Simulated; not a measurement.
**Run report: Zr₁₁S₂₅ (charge +1), geometry relaxation (part 3 of 3)**

Zr₁₁S₂₅ (defect cell, 36 atoms in the cell, total charge +1); DFT PBE, scalar-relativistic, plane waves, PAW, spin-polarised; cutoff 420 eV, 2×2×2 k-mesh, Gaussian smearing of 0.01 eV, collinear spins. The structure derives from a Materials Project entry. It belongs to a series of runs on one base structure; here: S on a Zr site (a), charge +1, atoms relaxed at the host's cell.

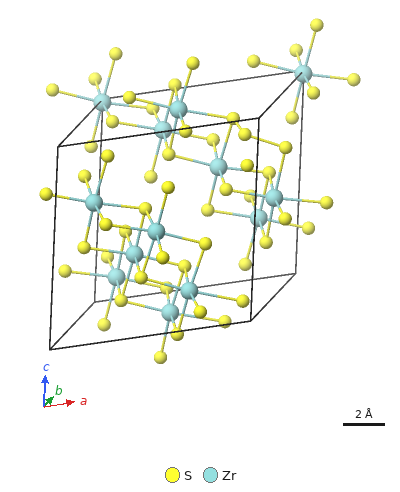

**Figure 1.** The geometry at step 3 of the log (ball-and-stick view of the cell of the calculation, seen slightly off an axis; bonded neighbours outside the cell are drawn too).

File populations.tsv, continued
```
10	Zr	1_4P	-	2.996414	2.996414
10	Zr	2_4D	-	1.343150	1.343150
11	Zr	0_4S	-	0.984067	0.984067
11	Zr	0_5S	-	0.264474	0.264474
11	Zr	1_4P	-	2.997003	2.997003
11	Zr	2_4D	-	1.334898	1.334898
12	S	0_3S	-	0.882986	0.882986
12	S	1_3P	-	2.283486	2.283486
13	S	0_3S	-	0.883062	0.883062
13	S	1_3P	-	2.285198	2.285198
14	S	0_3S	-	0.883162	0.883162
14	S	1_3P	-	2.269632	2.269632
15	S	0_3S	-	0.882986	0.882986
15	S	1_3P	-	2.283521	2.283521
16	S	0_3S	-	0.883033	0.883033
16	S	1_3P	-	2.285185	2.285185
17	S	0_3S	-	0.909733	0.909733
17	S	1_3P	-	2.184803	2.184803
18	S	0_3S	-	0.883067	0.883067
18	S	1_3P	-	2.283585	2.283585
19	S	0_3S	-	0.883096	0.883096
19	S	1_3P	-	2.285178	2.285178
20	S	0_3S	-	0.909713	0.909713
20	S	1_3P	-	2.184697	2.184697
21	S	0_3S	-	0.883084	0.883084
21	S	1_3P	-	2.269653	2.269653
22	S	0_3S	-	0.883048	0.883048
22	S	1_3P	-	2.269671	2.269671
23	S	0_3S	-	0.909669	0.909669
23	S	1_3P	-	2.184738	2.184737
24	S	0_3S	-	0.894979	0.894979
24	S	1_3P	-	2.238261	2.238261
25	S	0_3S	-	0.880827	0.880827
25	S	1_3P	-	2.265824	2.265824
26	S	0_3S	-	0.895039	0.895039
26	S	1_3P	-	2.238307	2.238307
27	S	0_3S	-	0.878674	0.878674
27	S	1_3P	-	2.281824	2.281824
28	S	0_3S	-	0.880761	0.880761
28	S	1_3P	-	2.265908	2.265908
29	S	0_3S	-	0.880839	0.880839
29	S	1_3P	-	2.266905	2.266905
30	S	0_3S	-	0.895043	0.895043
30	S	1_3P	-	2.238275	2.238275
31	S	0_3S	-	0.878735	0.878735
31	S	1_3P	-	2.282023	2.282023
32	S	0_3S	-	0.878624	0.878624
32	S	1_3P	-	2.282076	2.282076
33	S	0_3S	-	0.880779	0.880779
33	S	1_3P	-	2.265852	2.265852
34	S	0_3S	-	0.880846	0.880846
34	S	1_3P	-	2.266895	2.266895
35	S	0_3S	-	0.880723	0.880723
35	S	1_3P	-	2.266867	2.266867
```

Trajectory as extended XYZ (Å, eV, eV/Å), 4 frames, from step=1 to step=4
```
36
Lattice="-7.3704 0.0000 -6.7579 3.6852 6.3830 -6.7579 3.6852 -6.3830 -6.7579" Properties=species:S:1:pos:R:3:forces:R:3 step=1 energy=-68628.42909
S    -1.8405   -3.1862  -14.0100    0.1834   0.0553   0.2056
Zr    1.8450    3.1927  -13.7027    0.0153   0.0071  -0.0008
Zr   -3.5939    0.0428   -6.5841   -0.0534  -0.0232  -0.0641
Zr    1.8367   -3.2876   -6.5834   -0.1339   0.1537  -0.1770
Zr   -0.0779    0.0571  -13.3422    0.0185  -0.1188  -0.0231
Zr    0.0623   -0.0335   -6.8547    0.0381  -0.0162   0.0026
Zr   -0.0867    0.0447    0.1716    0.0520  -0.1032  -0.1221
Zr   -1.8403    3.2624  -13.6122   -0.0110   0.0331   0.0049
Zr   -1.8328    3.0941   -6.5862    0.0453   0.1222  -0.1263
Zr    3.6278   -0.0331  -13.6120   -0.0317  -0.0227  -0.0019
Zr   -3.6011    0.0574  -13.3460   -0.0447  -0.0594   0.0025
Zr    1.8450    3.1931   -6.9486   -0.0120  -0.0090   0.0083
S     0.1041   -2.1740   -8.2506   -0.0146  -0.0070  -0.0386
S     3.6979    4.3690   -8.2537   -0.0032   0.0204  -0.0243
S     1.8592   -5.3076   -8.1729   -0.0017  -0.0036  -0.0842
S    -3.6922   -2.0145   -8.2508    0.0097   0.0238  -0.0202
S     1.9365    1.0013   -8.2541    0.0152  -0.0039  -0.0252
S    -5.5286    1.2839   -8.1663   -0.0008  -0.1520  -0.1057
S     1.7532    1.0008  -15.0087   -0.0320  -0.0023  -0.0156
S    -0.0997    4.2096   -8.2535    0.0122   0.0029  -0.0324
S     3.8789   -2.2185   -8.1571   -0.1417   0.0197  -0.1855
S    -1.8386    1.0482  -14.9315    0.0168  -0.0198  -0.0533
S    -1.8565    1.0728   -8.1731   -0.0071  -0.0193  -0.0709
S    -0.1597   -2.2431  -14.9503   -0.0776   0.0787   0.0895
S    -1.8503   -0.9640  -11.9634    0.0936   0.0962  -0.0684
S    -1.7499   -1.1302   -5.3561    0.0125  -0.0038   0.0618
S     0.1152   -4.3045  -11.9755   -0.1136  -0.0617   0.1369
S     1.8432   -1.0593   -5.3089   -0.0156   0.0142   0.0336
S     0.0161    2.2407  -12.1145   -0.0116  -0.0032   0.0588
S     0.1068    2.0863   -5.3591    0.0437  -0.0297   0.0621
S    -3.7852   -4.2992  -12.0032    0.1863  -0.0262   0.3159
S    -1.8417    5.3172  -12.0661    0.0031   0.0099   0.0292
S     1.8484   -1.0619  -12.0661   -0.0126   0.0228   0.0282
S     3.5839    2.0852  -12.1137   -0.0223  -0.0189   0.0644
S    -3.6976    2.2404  -12.1173    0.0119   0.0425   0.0663
S     5.4411   -1.1308  -12.1170   -0.0166   0.0013   0.0670
36
Lattice="-7.3704 0.0000 -6.7579 3.6852 6.3830 -6.7579 3.6852 -6.3830 -6.7579" Properties=species:S:1:pos:R:3:forces:R:3 step=2 energy=-68628.43814
S    -1.8629   -3.1948  -13.9937    0.0679   0.0603   0.0901
Zr    1.8508    3.1950  -13.6980   -0.0174   0.0275   0.0698
Zr   -3.6013    0.0396   -6.5945    0.0174   0.0111  -0.0164
Zr    1.8386   -3.2887   -6.5816   -0.0163   0.0250  -0.0266
Zr   -0.0482    0.0622  -13.3599   -0.1474  -0.0100  -0.0184
Zr    0.0655   -0.0373   -6.8600   -0.0294   0.0186   0.0047
Zr   -0.0884    0.0421    0.1718    0.0206  -0.0056  -0.0120
Zr   -1.8371    3.2668  -13.6133    0.0082  -0.0493  -0.0008
Zr   -1.8381    3.0982   -6.5956    0.0097  -0.0146  -0.0361
Zr    3.6277   -0.0334  -13.6159    0.0365  -0.0161   0.0112
Zr   -3.6040    0.0539  -13.3545    0.0809   0.0272  -0.0270
Zr    1.8455    3.1927   -6.9407   -0.0031  -0.0010   0.0504
S     0.1041   -2.1785   -8.2620    0.0223  -0.0065   0.0763
S     3.6953    4.3710   -8.2570    0.0038  -0.0001   0.0462
S     1.8605   -5.3076   -8.1897    0.0130   0.0169   0.1084
S    -3.6848   -2.0145   -8.2585   -0.0215  -0.0064   0.0360
S     1.9385    1.0050   -8.2621    0.0046  -0.0039   0.0422
S    -5.5420    1.2768   -8.1743    0.0481  -0.0597   0.0020
S     1.7635    1.0123  -15.0259    0.0167  -0.0186   0.0358
S    -0.0918    4.2094   -8.2623   -0.0251  -0.0099   0.0551
S     3.8621   -2.2417   -8.1903   -0.0616   0.0631   0.0862
S    -1.8277    1.0449  -14.9403   -0.0594   0.0636  -0.0034
S    -1.8586    1.0670   -8.1894   -0.0013   0.0493   0.0576
S    -0.1945   -2.2179  -14.9157    0.0908  -0.0851  -0.0589
S    -1.8202   -0.9272  -11.9847   -0.0950  -0.0523   0.0724
S    -1.7521   -1.1233   -5.3480    0.0202  -0.0177  -0.0539
S     0.1061   -4.3173  -11.9637    0.0245   0.0111  -0.0466
S     1.8408   -1.0572   -5.3026    0.0295  -0.0226  -0.0529
S     0.0184    2.2382  -12.1065    0.0118   0.0619  -0.0401
S     0.1038    2.0801   -5.3532   -0.0178   0.0188  -0.0503
S    -3.7863   -4.3165  -11.9456   -0.0617  -0.0110  -0.1067
S    -1.8425    5.3198  -12.0588    0.0042  -0.0144  -0.0439
S     1.8554   -1.0603  -12.0594    0.0263  -0.0260  -0.0446
S     3.5852    2.0792  -12.0994    0.0115   0.0179  -0.0746
S    -3.6896    2.2410  -12.1076   -0.0076  -0.0277  -0.0617
S     5.4365   -1.1273  -12.1011   -0.0040  -0.0137  -0.0701
36
Lattice="-7.3704 0.0000 -6.7579 3.6852 6.3830 -6.7579 3.6852 -6.3830 -6.7579" Properties=species:S:1:pos:R:3:forces:R:3 step=3 energy=-68628.45271
S    -1.8401   -3.1886  -13.9770    0.0016  -0.0044   0.0245
Zr    1.8468    3.1931  -13.6798   -0.0026  -0.0025  -0.0197
Zr   -3.5969    0.0408   -6.6018   -0.0062  -0.0077   0.0113
Zr    1.8378   -3.2823   -6.6029   -0.0083   0.0013   0.0061
Zr   -0.0732    0.0556  -13.3596    0.0101   0.0051   0.0038
Zr    0.0656   -0.0341   -6.8567   -0.0008  -0.0053  -0.0025
Zr   -0.0807    0.0419    0.1552    0.0022  -0.0056   0.0083
Zr   -1.8391    3.2651  -13.6125    0.0014   0.0102  -0.0047
Zr   -1.8325    3.1002   -6.6022    0.0073   0.0071   0.0042
Zr    3.6273   -0.0347  -13.6134   -0.0121   0.0034  -0.0083
Zr   -3.6059    0.0551  -13.3612   -0.0060   0.0039   0.0067
Zr    1.8456    3.1928   -6.9224    0.0006   0.0033  -0.0165
S     0.0982   -2.1757   -8.2547   -0.0030   0.0005   0.0037
S     3.6921    4.3645   -8.2543    0.0041  -0.0059   0.0032
S     1.8592   -5.3100   -8.1887    0.0020   0.0028   0.0007
S    -3.6859   -2.0185   -8.2531   -0.0018  -0.0035   0.0027
S     1.9366    1.0086   -8.2560   -0.0037   0.0031   0.0041
S    -5.5245    1.2770   -8.1663   -0.0006  -0.0036  -0.0149
S     1.7561    1.0079  -15.0118   -0.0026   0.0041   0.0065
S    -0.0908    4.2073   -8.2553   -0.0009  -0.0033   0.0053
S     3.8704   -2.2310   -8.1678   -0.0024   0.0024  -0.0135
S    -1.8391    1.0518  -14.9454    0.0007  -0.0059  -0.0041
S    -1.8537    1.0731   -8.1876    0.0022   0.0016  -0.0067
S    -0.1796   -2.2301  -14.9240    0.0029   0.0000  -0.0180
S    -1.8408   -0.9347  -11.9713    0.0043  -0.0147  -0.0021
S    -1.7487   -1.1221   -5.3502    0.0002  -0.0006   0.0042
S     0.1121   -4.3161  -11.9707   -0.0097   0.0043  -0.0057
S     1.8437   -1.0608   -5.3111    0.0057   0.0012   0.0015
S     0.0113    2.2378  -12.1082   -0.0017  -0.0012   0.0077
S     0.0999    2.0821   -5.3509    0.0028  -0.0026   0.0008
S    -3.7932   -4.3168  -11.9699    0.0136   0.0043  -0.0082
S    -1.8401    5.3194  -12.0674    0.0000   0.0034  -0.0019
S     1.8474   -1.0618  -12.0688   -0.0010   0.0001   0.0049
S     3.5917    2.0813  -12.1086    0.0008   0.0027   0.0067
S    -3.6901    2.2370  -12.1083    0.0008   0.0007   0.0007
S     5.4416   -1.1231  -12.1094    0.0004   0.0014   0.0093
36
Lattice="-7.3704 0.0000 -6.7579 3.6852 6.3830 -6.7579 3.6852 -6.3830 -6.7579" Properties=species:S:1:pos:R:3:forces:R:3 step=4 energy=-68628.45271
S    -1.8401   -3.1886  -13.9770    0.0015  -0.0044   0.0244
Zr    1.8468    3.1931  -13.6798   -0.0026  -0.0025  -0.0197
Zr   -3.5969    0.0408   -6.6018   -0.0062  -0.0077   0.0113
Zr    1.8378   -3.2823   -6.6029   -0.0084   0.0013   0.0062
Zr   -0.0732    0.0556  -13.3596    0.0101   0.0051   0.0038
Zr    0.0656   -0.0341   -6.8567   -0.0008  -0.0053  -0.0025
Zr   -0.0807    0.0419    0.1552    0.0022  -0.0056   0.0083
Zr   -1.8391    3.2651  -13.6125    0.0014   0.0102  -0.0047
Zr   -1.8325    3.1002   -6.6022    0.0073   0.0070   0.0043
Zr    3.6273   -0.0347  -13.6134   -0.0121   0.0034  -0.0084
Zr   -3.6059    0.0551  -13.3612   -0.0060   0.0039   0.0067
Zr    1.8456    3.1928   -6.9224    0.0006   0.0033  -0.0165
S     0.0982   -2.1757   -8.2547   -0.0030   0.0005   0.0037
S     3.6921    4.3645   -8.2543    0.0041  -0.0059   0.0032
S     1.8592   -5.3100   -8.1887    0.0020   0.0028   0.0007
S    -3.6859   -2.0185   -8.2531   -0.0018  -0.0035   0.0027
S     1.9366    1.0086   -8.2560   -0.0037   0.0031   0.0041
S    -5.5245    1.2770   -8.1663   -0.0006  -0.0036  -0.0149
S     1.7561    1.0079  -15.0118   -0.0026   0.0041   0.0065
S    -0.0908    4.2073   -8.2553   -0.0010  -0.0033   0.0053
S     3.8704   -2.2310   -8.1678   -0.0023   0.0024  -0.0135
S    -1.8391    1.0518  -14.9454    0.0007  -0.0059  -0.0042
S    -1.8537    1.0731   -8.1876    0.0022   0.0016  -0.0067
S    -0.1796   -2.2301  -14.9240    0.0029   0.0000  -0.0180
S    -1.8408   -0.9347  -11.9713    0.0043  -0.0147  -0.0021
S    -1.7487   -1.1221   -5.3502    0.0002  -0.0006   0.0042
S     0.1121   -4.3161  -11.9707   -0.0097   0.0044  -0.0057
S     1.8437   -1.0608   -5.3111    0.0057   0.0012   0.0016
S     0.0113    2.2378  -12.1082   -0.0017  -0.0012   0.0077
S     0.0999    2.0821   -5.3509    0.0027  -0.0025   0.0008
S    -3.7932   -4.3168  -11.9699    0.0136   0.0042  -0.0082
S    -1.8401    5.3194  -12.0674   -0.0001   0.0034  -0.0019
S     1.8474   -1.0618  -12.0688   -0.0010   0.0000   0.0049
S     3.5917    2.0813  -12.1086    0.0008   0.0027   0.0067
S    -3.6901    2.2370  -12.1083    0.0008   0.0007   0.0007
S     5.4416   -1.1231  -12.1094    0.0004   0.0015   0.0093
```

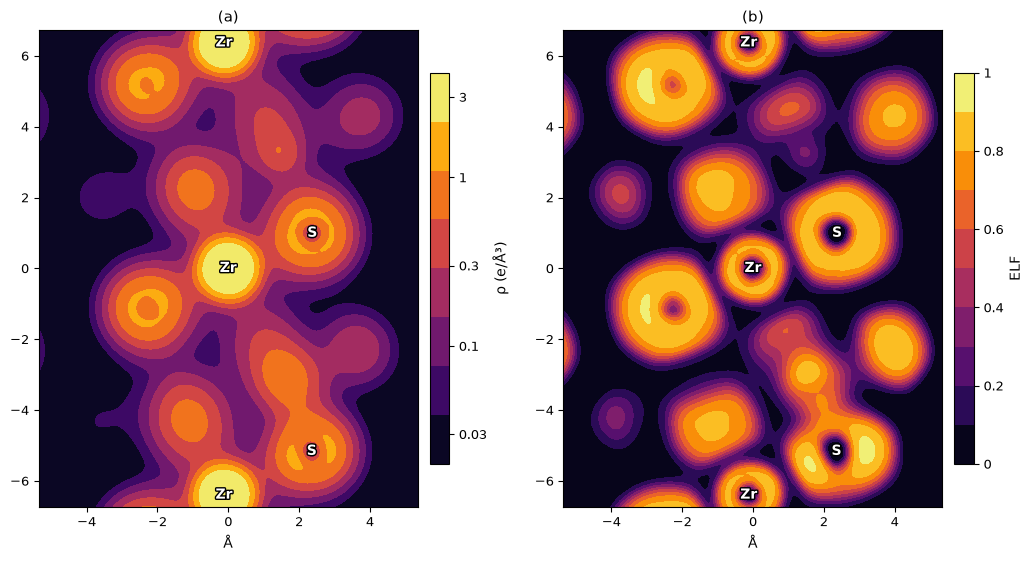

**Figure 2.** (a) valence charge density (pseudo); (b) ELF on the (011) plane of the calculation cell. The section cuts through Zr and S sites. Zr–S (2.57 Å): ρ is about 0.43 e/Å³ halfway; the ELF is about 0.40 at the midpoint. Zr–S (2.77 Å): the density is about 0.3 e/Å³ at the midpoint; the ELF is about 0.40 at the midpoint. Away from the nuclei the density in this plane falls to 0.003 e/Å³ at its lowest. The strong features right at Zr lie inside the PAW spheres (semicore, d or f shells) and say nothing about bonding. The fields are those of the smooth PAW valence density.

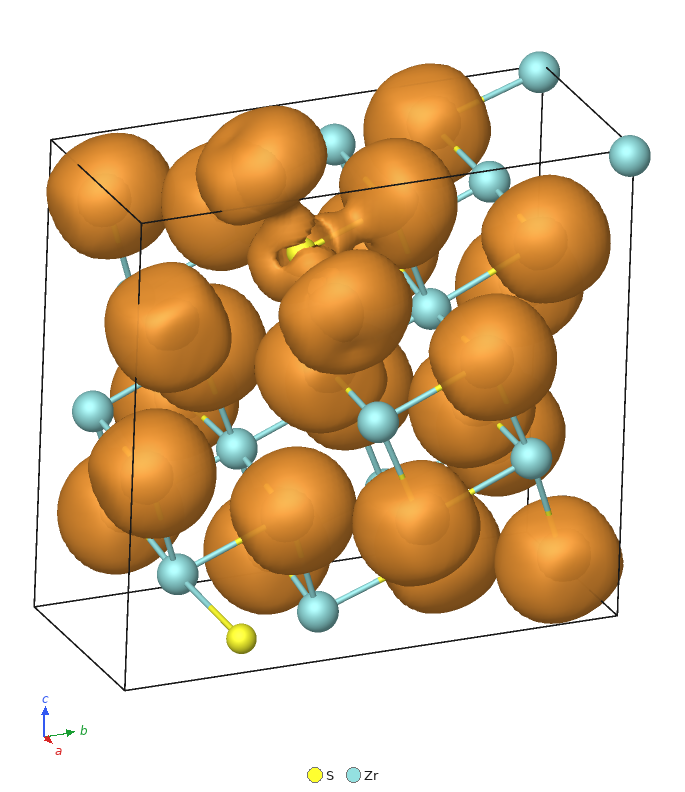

**Figure 3.** Isosurface of the ELF at 0.7 (orange), seen slightly off an axis. Only the valence region is drawn (cores and ρ < 0.01 e/Å³ removed). Sticks mark near contacts. The outline is the calculation cell. Along the contacts the grid gives the following. Zr–S (2.46 Å): the ELF is about 0.40 at the midpoint.

This output came from the following input.

The input
```yaml
crystal:
  lattice:
    - [-7.3704169265, 1.0e-10, -6.757906724]
    - [3.6852084633, 6.3829682948, -6.757906724]
    - [3.6852084632, -6.3829682949, -6.757906724]
  atoms:
    - { symbol: S, position: [0.8575179944, 0.358221334, 0.8573860712], spin: 0.143 }
    - { symbol: Zr, position: [0.5090051461, 1.0094253451, 0.5092309849] }
    - { symbol: Zr, position: [0.64983212, 0.1655799111, 0.1588701736] }
    - { symbol: Zr, position: [0.15859156, 0.1502662085, 0.6653253049] }
    - { symbol: Zr, position: [0.6651508615, 0.6590554926, 0.6501062581] }
    - { symbol: Zr, position: [0.332470908, 0.3383032716, 0.3435439641] }
    - { symbol: Zr, position: [-0.0006210407, -0.0088812057, -0.0158865137] }
    - { symbol: Zr, position: [0.837877681, 0.8437484762, 0.332639872] }
    - { symbol: Zr, position: [0.4906422198, 0.4843469418, -0.0004014382] }
    - { symbol: Zr, position: [0.3432696324, 0.8328936559, 0.8380735952] }
    - { symbol: Zr, position: [0.9840170427, 0.4999242522, 0.4909270838] }
    - { symbol: Zr, position: [0.175857109, 0.6763019927, 0.1760540309] }
    - { symbol: S, position: [0.3975432819, 0.2413695087, 0.5819656844] }
    - { symbol: S, position: [0.0726332275, 0.9165956941, 0.2321127337] }
    - { symbol: S, position: [0.2349549573, 0.0714521113, 0.9029742354] }
    - { symbol: S, position: [0.7409400487, 0.0821812483, 0.3977883083] }
    - { symbol: S, position: [0.231973929, 0.5731443818, 0.4162806563] }
    - { symbol: S, position: [0.9028693994, 0.2533380819, 0.052195976], spin: 0.143 }
    - { symbol: S, position: [0.5817240021, 0.8979894338, 0.7411928805] }
    - { symbol: S, position: [0.4161186293, 0.7323449674, 0.0728449127] }
    - { symbol: S, position: [0.0514949078, 0.4039875794, 0.7515608439], spin: 0.143 }
    - { symbol: S, position: [0.9027958141, 0.7354558092, 0.5712352368] }
    - { symbol: S, position: [0.5710558365, 0.4032118491, 0.2351406221] }
    - { symbol: S, position: [0.7518704525, 0.5544910144, 0.9059129633], spin: 0.143 }
    - { symbol: S, position: [0.7574559162, 0.4308994254, 0.581927797], spin: 0.143 }
    - { symbol: S, position: [0.4224671393, 0.0965168827, 0.2735799161] }
    - { symbol: S, position: [0.5802702292, 0.2587150764, 0.9330862765], spin: 0.143 }
    - { symbol: S, position: [0.0951423327, 0.2622419503, 0.4282016865] }
    - { symbol: S, position: [0.5960927408, 0.7737921343, 0.4227509038] }
    - { symbol: S, position: [0.2546810027, 0.43259532, 0.1057373653] }
    - { symbol: S, position: [0.9344380078, 0.0841021235, 0.7576368683], spin: 0.143 }
    - { symbol: S, position: [0.7617423794, 0.9283829446, 0.0953560428] }
    - { symbol: S, position: [0.4279661746, 0.5955729741, 0.7619359162] }
    - { symbol: S, position: [0.2733373385, 0.9229375795, 0.5962531078] }
    - { symbol: S, position: [0.932139833, 0.6059561065, 0.2549624454] }
    - { symbol: S, position: [0.1055168352, 0.7551660273, 0.932326177] }
  host:
    lattice:
      - [3.6852084633, 0.0, 0.0]
      - [-1.8426042316, 3.1914841474, 0.0]
      - [0.0, 0.0, 6.757906724]
    atoms:
      - { symbol: Zr, position: [0.0, 0.0, 0.0] }
      - { symbol: S, position: [0.6666666667, 0.3333333333, 0.785683562] }
      - { symbol: S, position: [0.3333333333, 0.6666666667, 0.214316438] }
total_charge: 1
basis:
  ecutwfc: 420
  xc_grid: 2
kpoints:
  mp_grid: { grid: [2, 2, 2], shift: [0.5, 0.5, 0.5] }
hamiltonian:
  xc: pbe
scf:
  occupations: { method: gaussian, width: 0.01 }
output:
  forces: true
  stress: false
  eigenvalues: true
  populations: true
  charged_corrections:
    defect_position: [0.83333333, 0.33333333, 0.83333333]
    epsilon: [[53.0181, 0.0, 0.0], [0.0, 53.0181, 0.0], [0.0, 0.0, 3.7274]]
  write_density: true
  write_potential: true
  elf: true
  volumetric_format: npy
magnetization:
  spin_polarized: true
relax:
  adjacent_minimum: "off"
  f_tol: 0.025
  max_steps: 45
```

Command:
```bash
dft run input.yaml --threads 4 --pin off --max-ram 10240MiB --backend cpu --events-out ev --progress --plain --runs-dir out
```

Summary

| quantity | value |
| --- | --- |
| outcome | converged |
| electrons treated | 281 |
| free energy | −68628.4527 eV |
| Fermi energy | 4.613 eV |
| gap on the k-point mesh | 0.17 eV |
| net moment of the cell | 0.00 μB |
| integrated absolute moment | 0.00 μB |
| final volume | 953.78 Å³ |
| largest force (length of the vector) at the end | 0.025 eV/Å |
| hardware | 4 threads of Intel Xeon @ 2.50GHz (Skylake/Cascade Lake), 189 GiB of memory available, shared host |
| wall time | 7.9 min (CPU time 29 min) |
| peak memory | 3.6 GiB |

Notes

Warnings of the run: starting moments were lost or changed. The cell is charged and computed with a neutralising background, so its energy and pressure depend on the cell and aren't those of a real crystal.
